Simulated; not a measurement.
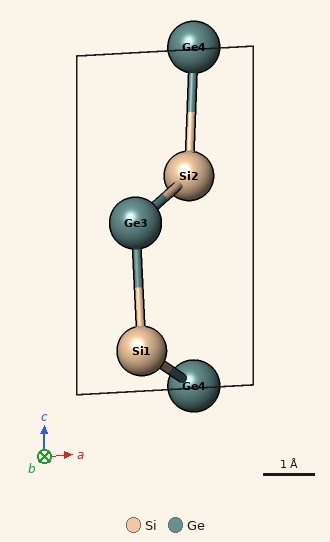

**Figure 1.** The structure as given in the input (ball-and-stick view of the cell of the calculation, set on other vectors, along the b axis; atoms are numbered from 1 in the order of the input). Near neighbours in the crystal (not all of them lie inside the picture): Si has 4 Ge at 2.37 to 2.66 Å; Ge has 4 Si at 2.37 to 2.66 Å.

## Two runs on GeSi

System: GeSi (P1, 4 atoms in the cell).
Method of run A: DFT r2SCAN, scalar-relativistic, plane waves, PAW, no spin polarisation.

The structure derives from a Materials Project entry. Text and figures count atoms from 1; the logs count them from 0 in places.

Input, run A:
```yaml
crystal:
  lattice:
    - [4.0878432192, -0.1891093295, -0.0061716707]
    - [-2.207695093, 3.6274144359, -0.0954240322]
    - [-0.0101965949, -0.187932342, 6.7485933745]
  atoms:
    - { symbol: Si, position: [0.6775583356, 0.3683922524, 0.8813131282] }
    - { symbol: Si, position: [0.311095623, 0.6354156146, 0.3723006514] }
    - { symbol: Ge, position: [0.6537449083, 0.3329260078, 0.503120389] }
    - { symbol: Ge, position: [0.3576011331, 0.6632661252, -0.0067361685] }
basis:
  ecutwfc: 500
kpoints:
  mp_grid: { grid: [12, 12, 4] }
hamiltonian:
  xc: r2scan
scf:
  occupations: { method: gaussian, width: 0.05 }
output:
  forces: true
  stress: true
  eigenvalues: true
```

Launched with:
```bash
dft run input.yaml --threads 2 --pin off --max-ram 5120MiB --backend cpu --events-out ev --progress --plain --runs-dir out
```

Hardware: 2 threads of Intel Xeon @ 2.50GHz (Skylake/Cascade Lake), 189 GiB of memory available, shared host.

Output, shortened to warnings, some set-up lines, iterations and results (run A):
```
Basis set: ecut = 500 eV, 2479 PW (Γ), exchange–correlation on 120×128×200 points (64 copies of the dense FFT grid, shifted against one another)
Symmetry: 1 space group operations
k-points: 292 of 576 (time reversal used)
Initial density: superposition of atomic densities (neutral atoms: chi_scale 0, normalization atom), corrected by the library's trained network
[...]
SCF iter   1: F=—  HF=-9883.080487 eV  |F-HF|=—  |Δ(HF+E_count)|=         —  Δρ=5.53e-3  dr2=3.22e-2  dr2_τ=9.43e-3  ethr=1.77e-3  ⟨swp⟩=6.1  Hψ=32117  notcnv=0
SCF iter   2: F=—  HF=-9883.084020 eV  |F-HF|=—  |Δ(HF+E_count)|=   3.53e-3  Δρ=2.48e-3  dr2=7.78e-3  dr2_τ=3.42e-5  ethr=8.95e-5  ⟨swp⟩=2.0  Hψ=15184  notcnv=0
SCF iter   3: F=—  HF=-9883.082583 eV  |F-HF|=—  |Δ(HF+E_count)|=   1.44e-3  Δρ=1.38e-3  dr2=2.24e-3  dr2_τ=1.30e-5  ethr=2.16e-5  ⟨swp⟩=2.0  Hψ=8213  notcnv=0
SCF iter   4: F=—  HF=-9883.082013 eV  |F-HF|=—  |Δ(HF+E_count)|=   5.70e-4  Δρ=2.28e-4  dr2=1.54e-4  dr2_τ=3.09e-7  ethr=6.23e-6  ⟨swp⟩=2.0  Hψ=8209  notcnv=0
SCF iter   5: F=—  HF=-9883.082005 eV  |F-HF|=—  |Δ(HF+E_count)|=   8.12e-6  Δρ=8.06e-5  dr2=3.25e-5  dr2_τ=4.48e-8  ethr=4.27e-7  ⟨swp⟩=2.0  Hψ=8552  notcnv=0
SCF iter   6: F=—  HF=-9883.082001 eV  |F-HF|=—  |Δ(HF+E_count)|=   3.78e-6  Δρ=4.69e-5  dr2=5.13e-6  dr2_τ=3.15e-8  ethr=9.04e-8  ⟨swp⟩=2.0  Hψ=10222  notcnv=0
SCF iter   7: F=—  HF=-9883.081999 eV  |F-HF|=—  |Δ(HF+E_count)|=   1.92e-6  Δρ=2.42e-5  dr2=1.12e-6  dr2_τ=5.87e-9  ethr=1.43e-8  ⟨swp⟩=2.0  Hψ=11682  notcnv=0
SCF iter   8: F=—  HF=-9883.081999 eV  |F-HF|=—  |Δ(HF+E_count)|=   1.12e-7  Δρ=8.54e-6  dr2=1.62e-7  dr2_τ=8.21e-10  ethr=3.11e-9  ⟨swp⟩=2.0  Hψ=11657  notcnv=0
SCF iter   9: F=-9883.081999 eV  HF=-9883.081999 eV  |F-HF|=2.64e-9  |Δ(HF+E_count)|=   2.71e-8  Δρ=2.16e-6  dr2=7.48e-9  dr2_τ=4.34e-11  ethr=2.78e-10  ⟨swp⟩=4.8  Hψ=22958  …
SCF 1 converged in 9 iterations: F = -9883.081999 eV  dr2 = 7.48e-9
SCF converged after 9 iterations
Free energy (F): -9883.081999 eV
Harris-Foulkes:  -9883.081999 eV  (|F-HF|=2.64e-9)
Internal energy: -9883.081583 eV  (E = F + TS)
E sigma→0 (E₀):  -9883.081791 eV
Entropy (-TS):   -0.000416 eV (-0.104 meV/atom)
Fermi energy:    6.212375 eV
--- Per-component energies (eV) ---
  E_band       = -369.643933
  E_kinetic    = 295.316090
  E_local      = -5488.341549  (includes V_loc(G=0)·N_el)
  E_nonlocal   = 887.798424
  E_hartree    = 2404.918417
  E_xc         = -237.498894
  E_vxc        = -230.268476  (∫ρ·V_xc dr)
  E_paw        = -5106.438877  (= ΣΔE_a)
  E_vpaw       = -655.402887  (= ΣTr[D̂ρ^β])
  E_aug_tail   = 0.000041  (compensation charges beyond the density's cutoff)
  E_vtau       = 11.418576  (kinetic-family band-sum trace: ∫τ·v_τ [+ j·A + Jᵃ·Aᵃ] dr)
  E_ewald      = -2636.510837
  E_core_change = -2.324397  (= ΣΔE_core)
  E_smearing   = -0.000416  (= −TS)
  E_closure    = -0.000000  (closes the sum)
  Σ components = -9883.081999   (vs F -9883.081999, Δ=0.00e0)
--- Forces (eV/Å), atoms counted from 1 ---
  atom   1  Si     0.90709436    -1.32776980    -0.77470302
  atom   2  Si     0.26179575     0.73793406     0.02094937
  atom   3  Ge    -0.16925531    -0.57534585    -0.07984695
  atom   4  Ge    -0.99963567     1.16518326     0.83360317
  max |Σ_I F_I| component: 2.57e-6 eV/Å
--- Stress (GPa, compression-positive) ---
       -6.007663       4.311113      -0.639580
        4.311113      -7.939591       2.344681
       -0.639581       2.344680      -8.702118
  P = ⅓ Tr σ = -7.5498 GPa (-75.498 kbar)
```

The input of run B differs as follows (lines with − go, lines with + come):
```diff
-    - [4.0878432192, -0.1891093295, -0.0061716707]
-    - [-2.207695093, 3.6274144359, -0.0954240322]
-    - [-0.0101965949, -0.187932342, 6.7485933745]
+    - [3.7885357293, 0.0287894856, -0.1576889159]
+    - [-1.8693354388, 3.4892128134, 0.0418551339]
+    - [-0.2605275108, -0.0705664364, 6.3053637531]
-    - { symbol: Si, position: [0.6775583356, 0.3683922524, 0.8813131282] }
-    - { symbol: Si, position: [0.311095623, 0.6354156146, 0.3723006514] }
-    - { symbol: Ge, position: [0.6537449083, 0.3329260078, 0.503120389] }
-    - { symbol: Ge, position: [0.3576011331, 0.6632661252, -0.0067361685] }
+    - { symbol: Si, position: [0.6420638726, 0.3192278559, 0.8586310102] }
+    - { symbol: Si, position: [0.2868038878, 0.6275843892, 0.3920411829] }
+    - { symbol: Ge, position: [0.715268097, 0.3773340953, 0.5068357534] }
+    - { symbol: Ge, position: [0.3558641426, 0.6758536596, -0.0075099466] }
```

Predict how the results change.

With the same functional and potentials, run B lies 136.7 meV per atom higher. The pressure goes from −7.55 to 5.05 GPa. The largest force goes from 1.785 to 5.407 eV/Å. The volume per atom goes from 24.29 to 20.88 Å³. The number of SCF iterations is the same. The plane waves at Γ go from 2479 to 2117.

Output, shortened to warnings, some set-up lines, iterations and results (run B):
```
Basis set: ecut = 500 eV, 2117 PW (Γ), exchange–correlation on 120×120×192 points (64 copies of the dense FFT grid, shifted against one another)
Symmetry: 1 space group operations
k-points: 292 of 576 (time reversal used)
Initial density: superposition of atomic densities (neutral atoms: chi_scale 0, normalization atom), corrected by the library's trained network
[...]
SCF iter   1: F=—  HF=-9882.518107 eV  |F-HF|=—  |Δ(HF+E_count)|=         —  Δρ=6.25e-3  dr2=3.64e-2  dr2_τ=1.88e-2  ethr=1.77e-3  ⟨swp⟩=6.2  Hψ=31797  notcnv=0
SCF iter   2: F=—  HF=-9882.537119 eV  |F-HF|=—  |Δ(HF+E_count)|=   1.90e-2  Δρ=2.85e-3  dr2=9.23e-3  dr2_τ=5.60e-5  ethr=1.01e-4  ⟨swp⟩=2.0  Hψ=15183  notcnv=0  defer=1
SCF iter   3: F=—  HF=-9882.535702 eV  |F-HF|=—  |Δ(HF+E_count)|=   1.42e-3  Δρ=1.78e-3  dr2=3.59e-3  dr2_τ=1.82e-5  ethr=2.57e-5  ⟨swp⟩=2.0  Hψ=11660  notcnv=0  defer=1
SCF iter   4: F=—  HF=-9882.535061 eV  |F-HF|=—  |Δ(HF+E_count)|=   6.41e-4  Δρ=2.96e-4  dr2=2.09e-4  dr2_τ=6.41e-7  ethr=9.97e-6  ⟨swp⟩=2.0  Hψ=8208  notcnv=0  defer=1
SCF iter   5: F=—  HF=-9882.535068 eV  |F-HF|=—  |Δ(HF+E_count)|=   7.02e-6  Δρ=1.44e-4  dr2=4.36e-5  dr2_τ=1.69e-7  ethr=5.80e-7  ⟨swp⟩=2.0  Hψ=10221  notcnv=0  defer=1
SCF iter   6: F=—  HF=-9882.535059 eV  |F-HF|=—  |Δ(HF+E_count)|=   9.82e-6  Δρ=7.45e-5  dr2=1.43e-5  dr2_τ=5.96e-8  ethr=1.21e-7  ⟨swp⟩=2.0  Hψ=11314  notcnv=0  defer=1
SCF iter   7: F=—  HF=-9882.535056 eV  |F-HF|=—  |Δ(HF+E_count)|=   2.87e-6  Δρ=2.82e-5  dr2=1.38e-6  dr2_τ=1.04e-8  ethr=3.98e-8  ⟨swp⟩=2.0  Hψ=11682  notcnv=0  defer=1
SCF iter   8: F=—  HF=-9882.535056 eV  |F-HF|=—  |Δ(HF+E_count)|=   4.97e-8  Δρ=1.09e-5  dr2=2.11e-7  dr2_τ=1.09e-9  ethr=3.84e-9  ⟨swp⟩=2.0  Hψ=11680  notcnv=0  defer=1
SCF iter   9: F=-9882.535056 eV  HF=-9882.535056 eV  |F-HF|=2.85e-9  |Δ(HF+E_count)|=   3.31e-8  Δρ=3.07e-6  dr2=1.20e-8  dr2_τ=6.11e-11  ethr=2.78e-10  ⟨swp⟩=4.9  Hψ=24716  …
SCF 1 converged in 9 iterations: F = -9882.535056 eV  dr2 = 1.20e-8
SCF converged after 9 iterations
Free energy (F): -9882.535056 eV
Harris-Foulkes:  -9882.535056 eV  (|F-HF|=2.85e-9)
Internal energy: -9882.534680 eV  (E = F + TS)
E sigma→0 (E₀):  -9882.534868 eV
Entropy (-TS):   -0.000376 eV (-0.094 meV/atom)
Fermi energy:    7.984192 eV
--- Per-component energies (eV) ---
  E_band       = -318.729519
  E_kinetic    = 305.184526
  E_local      = -5298.147425  (includes V_loc(G=0)·N_el)
  E_nonlocal   = 891.290180
  E_hartree    = 2332.553846
  E_xc         = -242.239276
  E_vxc        = -236.777109  (∫ρ·V_xc dr)
  E_paw        = -5107.521261  (= ΣΔE_a)
  E_vpaw       = -657.018013  (= ΣTr[D̂ρ^β])
  E_aug_tail   = 0.000041  (compensation charges beyond the density's cutoff)
  E_vtau       = 11.625601  (kinetic-family band-sum trace: ∫τ·v_τ [+ j·A + Jᵃ·Aᵃ] dr)
  E_ewald      = -2761.330913
  E_core_change = -2.324397  (= ΣΔE_core)
  E_smearing   = -0.000376  (= −TS)
  E_closure    = 0.000000  (closes the sum)
  Σ components = -9882.535056   (vs F -9882.535056, Δ=0.00e0)
--- Forces (eV/Å), atoms counted from 1 ---
  atom   1  Si     0.99573308     0.14790276     1.88107065
  atom   2  Si     3.41005459     3.23994895    -2.66631175
  atom   3  Ge    -3.19344261    -3.06664548     0.02487801
  atom   4  Ge    -1.21234014    -0.32120228     0.76037345
  max |Σ_I F_I| component: 1.04e-5 eV/Å
--- Stress (GPa, compression-positive) ---
       11.611788       1.760925      -1.287087
        1.760925      -3.783354      -2.438047
       -1.287088      -2.438047       7.308228
  P = ⅓ Tr σ = 5.0456 GPa (50.456 kbar)
```

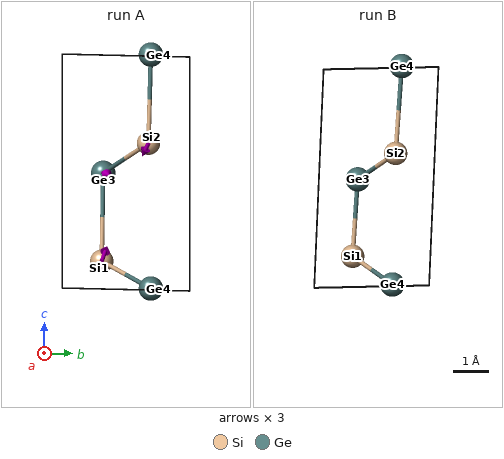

**Figure 2.** The two input geometries at one scale (ball-and-stick view of the cell of the calculation, set on other vectors, along the a axis). The pink arrows on the first give the shifts of the atoms relative to the cell, with their mean removed, magnified 3 times. Si1 moves most relative to the cell: 0.22 Å. Largest moves by element: Si 0.22 Å, Ge 0.22 Å. (The mean shift of all atoms is removed.) The volume changes by −14.0 %, with a 3.920 → 4.009 Å (+2.3 %), b 4.092 → 3.792 Å (−7.3 %), c 6.751 → 6.311 Å (−6.5 %), α 89.9° → 85.2°, β 87.1° → 86.6°, γ 64.0° → 60.9°. Among the contacts that change: Si2–Ge3 2.432 → 2.106 Å, Si1–Ge3 2.549 → 2.254 Å, Si1–Ge4 2.661 → 2.423 Å, Si2–Ge4 2.570 → 2.551 Å.

The two runs side by side:

| quantity | run A | run B |
| --- | --- | --- |
| outcome | converged | converged |
| free energy per atom (eV) | −2470.7705 | −2470.6338 |
| gap on the mesh (eV) | 0.00 | 0.00 |
| pressure (GPa) | −7.55 | 5.05 |
| volume per atom (Å³) | 24.29 | 20.88 |
| largest force (eV/Å) | 1.785 | 5.407 |
| SCF iterations | 9 | 9 |
| irreducible k-points | 292 | 292 |
| plane waves at Γ | 2479 | 2117 |
| wall time (shared host) | 2.1 min | 1.8 min |

For run A: The cell is under a tension of 7.5 GPa at this level, so it is not at its volume of zero pressure.
